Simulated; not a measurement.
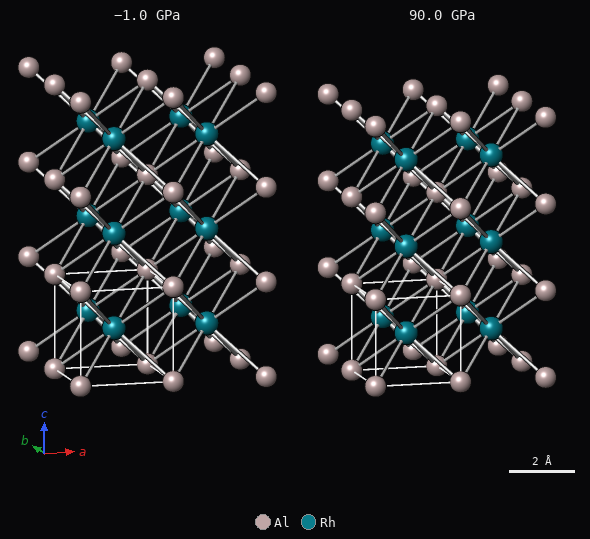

Crystalline AlRh (set up in Pm-3m), relaxed (cell and atoms) at several target pressures. The picture shows the first and the last member. Style: ball-and-stick. Shown: the cell of the calculation, repeated 2 × 2 × 3 with one cell outlined, slightly off an axis.

Computed with an electronic-structure code: DFT PBE, scalar-relativistic, plane waves, PAW. Settings: plane-wave cutoff 420 eV; k-point mesh 14 × 14 × 14 at −1.0 to 50.0, 16 × 16 × 16 at 90.0 GPa; occupations gaussian; smearing width 0.1 eV; no spin polarisation; cell and atoms relaxed; force threshold 0.008 eV/Å.

```
pressure (GPa)  volume (Å³/atom)  a (Å)
          −1.0            13.583  3.006
           0.0            13.514  3.001
           1.0                 ?      ?
           4.0            13.247  2.981
          12.0            12.802  2.947
          25.0            12.207  2.901
          50.0            11.366  2.833
          90.0            10.444  2.754
```

One row is withheld. What does the calculation give there?

Answer. Murnaghan's form V = V₀(1 + B′P/B₀)^(−1/B′), with V₀ = 13.514 Å³ from the row at zero pressure, fits the other rows with B₀ = 199 GPa and B′ = 4.04 (largest miss 0.008 Å³). At 1.0 GPa it gives 13.514 × (1 + 4.04 × 1.0/199)^(−1/4.04) = 13.447 Å³ per atom. The calculation gives 13.444 Å³/atom (a = 2.996 Å). The estimate is 0.003 Å³/atom too high. From the first member to the last: Rh–Rh 3.006 → 2.754 Å, Al–Rh 2.603 → 2.385 Å.

The whole series:

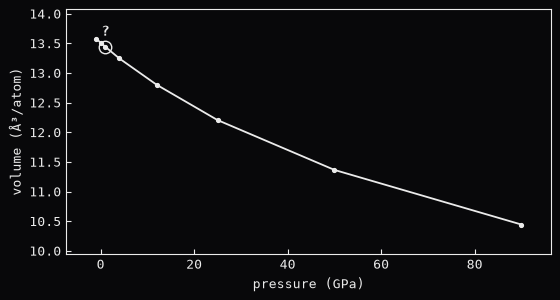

Cost: 8 of the runs behind this (inputs of 2 atoms) needed 1.1 to 11 s of wall time each (median 8.3 s), on 1 to 4 threads of AMD EPYC 9R45 (Zen 5), where recorded. Of these: PBE cell relaxation, 1.1 s on 4 threads. Some hosts were shared, so the times are rough. The program was a development build.
